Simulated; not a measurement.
# Single-point calculation, with input and output: Ta (part 2 of 2)

The same run, continued: Ta (defect cell, 26 atoms in the cell); DFT, PBE, plane waves, PAW, no spin polarisation; cutoff 420 eV, 4×4×4 k-mesh, Gaussian smearing of 0.1 eV. The structure derives from an entry of the Crystallography Open Database.

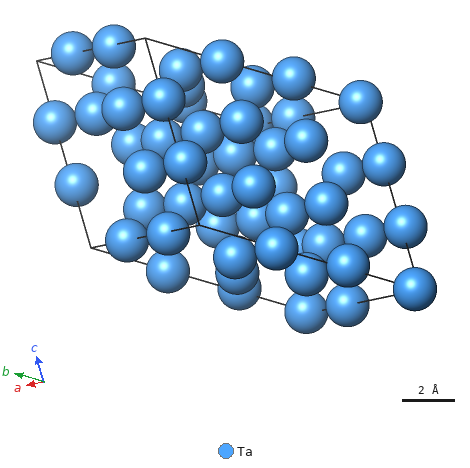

**Figure 1.** The structure as given in the input (spheres-only view of the cell of the calculation, seen at an oblique angle).

**What the program printed, continued**
```
  k-point 1: bands = ["-50.6681", "-50.3765", "-50.3626", "-50.3594", "-50.3562", "-50.3421", "-50.3381", "-50.3362", "-50.3313", "-50.3077", "-50.3071", "-50.2377", "-50.2336", "-50.2255", "-50.2228", "-50.1859", "-50.1840", "-50.1780", "-50.1753", "-50.1209", "-50.1138", "-50.0990", "-50.0860", "-50.0800", "-50.0156", "-50.0094", "-17.2773", "-17.2714", "-17.2609", "-17.2514", "-17.2322", "-17.1979", "-17.1784", "-17.1703", "-17.1652", "-17.1607", "-17.1471", "-17.1440", "-17.1362", "-17.1330",
      "-17.1198", "-17.1060", "-17.0950", "-17.0716", "-17.0437", "-17.0315", "-17.0155", "-17.0067", "-17.0001", "-16.9782", "-16.9772", "-16.9597", "-16.9547", "-16.9442", "-16.9253", "-16.9099", "-16.9041", "-16.9035", "-16.8905", "-16.8729", "-16.8562", "-16.8473", "-16.8334", "-16.8033", "-16.7657", "-16.7386", "-16.6971", "-16.6687", "-16.6528", "-16.6243", "-16.6214", "-16.6043", "-16.6026", "-16.5874", "-16.5832", "-16.5748", "-16.5449", "-16.5427", "-16.5400", "-16.5192",
      "-16.5163", "-16.5084", "-16.4964", "-16.4923", "-16.4907", "-16.4667", "-16.4663", "-16.4523", "-16.4502", "-16.4352", "-16.4243", "-16.4213", "-16.4102", "-16.3915", "-16.3864", "-16.3858", "-16.3766", "-16.3569", "-16.3512", "-16.3350", "-16.3285", "-16.3067", "-16.1473", "-16.1274", "9.6530", "11.4412", "12.2623", "12.2987", "12.3565", "12.7273", "12.7650", "12.7822", "12.7940", "12.8152", "13.0014", "13.0026", "13.3717", "13.3890", "13.5070", "14.2119",
      "14.2347", "14.3170", "14.3477", "14.4492", "14.4587", "14.6448", "14.6905", "14.7427", "14.7599", "14.7808", "14.8095", "14.9462", "14.9597", "15.0071", "15.0859", "15.1020", "15.1310", "15.1820", "15.2349", "15.3084", "15.4641", "15.4802", "15.5713", "15.5986", "15.7041", "15.8183", "15.8806", "15.9285", "16.0676", "16.1048", "16.2202", "16.2723", "16.3543", "16.4050", "16.5656", "16.5904", "16.6698", "16.7461", "16.7991", "16.8411",
      "16.8963", "16.9362", "16.9737", "17.0646", "17.1835", "17.2566", "17.2603", "17.3365", "17.3814", "17.4482", "17.4651", "17.5213", "17.5858", "17.6825", "17.7757", "17.7978", "17.8256", "17.8453", "17.9156", "17.9933", "18.0383", "18.1008", "18.1471", "18.1972", "18.2533", "18.2542", "18.4760", "18.4950", "18.6890", "18.7967", "19.0038", "19.0475", "19.1241", "19.2994", "19.3515", "19.3945", "19.5000", "19.6324", "19.7128", "19.7597",
      "19.9205", "19.9920", "20.1048"]
  k-point 2: bands = ["-50.6681", "-50.3725", "-50.3665", "-50.3586", "-50.3569", "-50.3423", "-50.3382", "-50.3349", "-50.3329", "-50.3077", "-50.3073", "-50.2383", "-50.2327", "-50.2250", "-50.2231", "-50.1866", "-50.1843", "-50.1764", "-50.1761", "-50.1189", "-50.1164", "-50.0986", "-50.0859", "-50.0799", "-50.0156", "-50.0095", "-17.3236", "-17.2746", "-17.2705", "-17.2659", "-17.2493", "-17.2323", "-17.1951", "-17.1950", "-17.1878", "-17.1727", "-17.1629", "-17.1592", "-17.1576", "-17.1494",
      "-17.1385", "-17.1331", "-17.1303", "-17.1006", "-17.0541", "-17.0115", "-17.0081", "-16.9766", "-16.9757", "-16.9466", "-16.9358", "-16.9347", "-16.9149", "-16.9121", "-16.9096", "-16.8813", "-16.8665", "-16.8547", "-16.8539", "-16.8348", "-16.7854", "-16.7782", "-16.7700", "-16.7353", "-16.7178", "-16.7102", "-16.7030", "-16.6866", "-16.6769", "-16.6721", "-16.6607", "-16.6253", "-16.6054", "-16.6031", "-16.5816", "-16.5695", "-16.5691", "-16.5626", "-16.5403", "-16.5306",
      "-16.5258", "-16.5100", "-16.5010", "-16.4967", "-16.4956", "-16.4778", "-16.4734", "-16.4674", "-16.4619", "-16.4591", "-16.4258", "-16.4157", "-16.4156", "-16.4148", "-16.3961", "-16.3934", "-16.3906", "-16.3765", "-16.3571", "-16.3402", "-16.3217", "-16.3210", "-16.1502", "-16.1302", "10.3266", "10.4897", "12.3990", "12.4591", "12.4817", "12.5554", "12.6054", "12.6910", "12.9301", "13.4359", "13.5053", "13.5321", "13.5855", "13.6093", "13.6150", "13.6999",
      "13.7612", "13.7696", "14.0819", "14.0863", "14.1797", "14.6060", "14.7269", "14.7346", "14.7668", "14.8043", "14.8392", "14.8669", "14.8983", "14.9498", "15.0299", "15.0317", "15.1264", "15.2337", "15.3657", "15.4250", "15.5059", "15.5825", "15.6057", "15.6462", "15.7299", "15.7472", "15.9589", "16.1666", "16.2090", "16.2602", "16.2917", "16.3087", "16.4185", "16.4480", "16.4720", "16.4889", "16.5818", "16.6552", "16.6650", "16.8044",
      "16.8279", "16.8700", "16.9056", "16.9568", "17.0327", "17.0677", "17.1650", "17.2231", "17.2275", "17.2981", "17.4843", "17.4995", "17.6367", "17.6635", "17.7050", "17.7874", "17.8609", "17.9131", "17.9990", "18.1142", "18.1315", "18.1489", "18.1557", "18.2545", "18.2708", "18.3661", "18.4255", "18.4445", "18.4953", "18.7554", "18.8129", "18.8781", "18.9413", "18.9490", "18.9870", "19.2194", "19.2733", "19.5195", "19.7187", "19.8316",
      "19.8441", "20.0398", "20.0470"]
  k-point 17: bands = ["-50.6681", "-50.3712", "-50.3671", "-50.3619", "-50.3541", "-50.3459", "-50.3350", "-50.3340", "-50.3321", "-50.3098", "-50.3063", "-50.2410", "-50.2303", "-50.2245", "-50.2238", "-50.1854", "-50.1841", "-50.1787", "-50.1754", "-50.1222", "-50.1122", "-50.0994", "-50.0852", "-50.0803", "-50.0157", "-50.0094", "-17.3118", "-17.2937", "-17.2802", "-17.2647", "-17.2606", "-17.2268", "-17.2223", "-17.2218", "-17.2063", "-17.1946", "-17.1903", "-17.1798", "-17.1589", "-17.1371",
      "-17.1238", "-17.1063", "-17.1022", "-17.0963", "-17.0591", "-17.0580", "-17.0268", "-17.0095", "-16.9752", "-16.9622", "-16.9299", "-16.9080", "-16.8701", "-16.8667", "-16.8579", "-16.8445", "-16.8386", "-16.8276", "-16.8100", "-16.8038", "-16.7939", "-16.7915", "-16.7605", "-16.7542", "-16.7360", "-16.7232", "-16.7147", "-16.6875", "-16.6850", "-16.6806", "-16.6225", "-16.6031", "-16.5880", "-16.5876", "-16.5747", "-16.5679", "-16.5535", "-16.5498", "-16.5481", "-16.5354",
      "-16.5217", "-16.5207", "-16.5077", "-16.5063", "-16.5000", "-16.4875", "-16.4783", "-16.4723", "-16.4611", "-16.4509", "-16.4490", "-16.4407", "-16.4235", "-16.4207", "-16.4142", "-16.4140", "-16.4076", "-16.3770", "-16.3707", "-16.3404", "-16.3356", "-16.2952", "-16.1486", "-16.1453", "10.7176", "10.7502", "11.8010", "11.8217", "11.9346", "11.9649", "13.0851", "13.3757", "13.5117", "13.5176", "13.6163", "13.7446", "13.7695", "13.8949", "13.8967", "13.9056",
      "13.9177", "14.0186", "14.0466", "14.0883", "14.1000", "14.1507", "14.2373", "14.2633", "14.3373", "14.4636", "14.8505", "14.8868", "15.0242", "15.0308", "15.1730", "15.2109", "15.3379", "15.3502", "15.4720", "15.5995", "15.6212", "15.6256", "15.6813", "15.7049", "15.7605", "15.9466", "15.9619", "16.0208", "16.0584", "16.0597", "16.1162", "16.1444", "16.1993", "16.2100", "16.3820", "16.4861", "16.4983", "16.5706", "16.6158", "16.6276",
      "16.6577", "16.6941", "16.7399", "16.8092", "17.0169", "17.0541", "17.0670", "17.0773", "17.1707", "17.4583", "17.5403", "17.6396", "17.6641", "17.6683", "17.7076", "17.7438", "17.8892", "18.0084", "18.0194", "18.0589", "18.0607", "18.3183", "18.3403", "18.4412", "18.4415", "18.5172", "18.5203", "18.5802", "18.6743", "18.6902", "18.7144", "18.8044", "18.9928", "19.0228", "19.0554", "19.0667", "19.2373", "19.3608", "19.3703", "19.4601",
      "19.4683", "19.6062", "19.8442"]
```

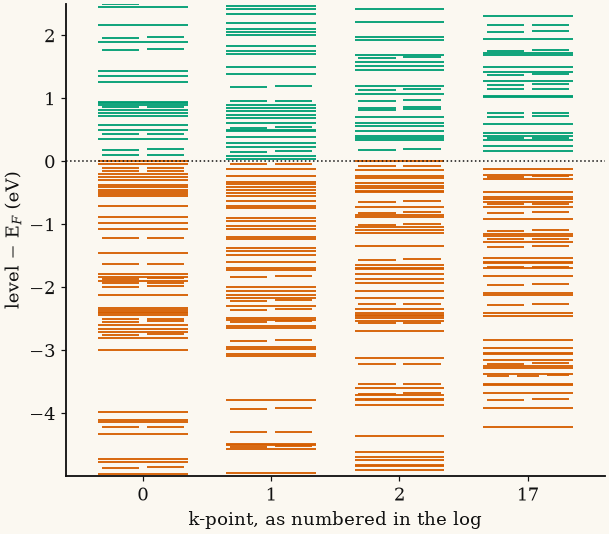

**Figure 2.** Kohn–Sham levels near the Fermi level (dotted) at the few k-points that the log prints; levels within 0.02 eV of each other stand side by side. The system is metallic on the full mesh.

**Key numbers**

| quantity | value |
| --- | --- |
| outcome | converged |
| electrons treated | 338 |
| free energy | −258230.2228 eV |
| Fermi energy | 17.302 eV |
| gap on the k-point mesh | none (metallic) |
| pressure | −4.82 GPa |
| largest force (length of the vector) | 0.011 eV/Å |
| wall time | 64 s (CPU time 1.9 min) |
| peak memory | 2 GiB |

Settings noted for this run: basis.ecutrho_ratio set to 8. Spin–orbit coupling is left out, which matters for Ta.

Hardware: 4 threads of Intel Xeon at 2.3 GHz. The host was shared with other jobs. The program was a development build.
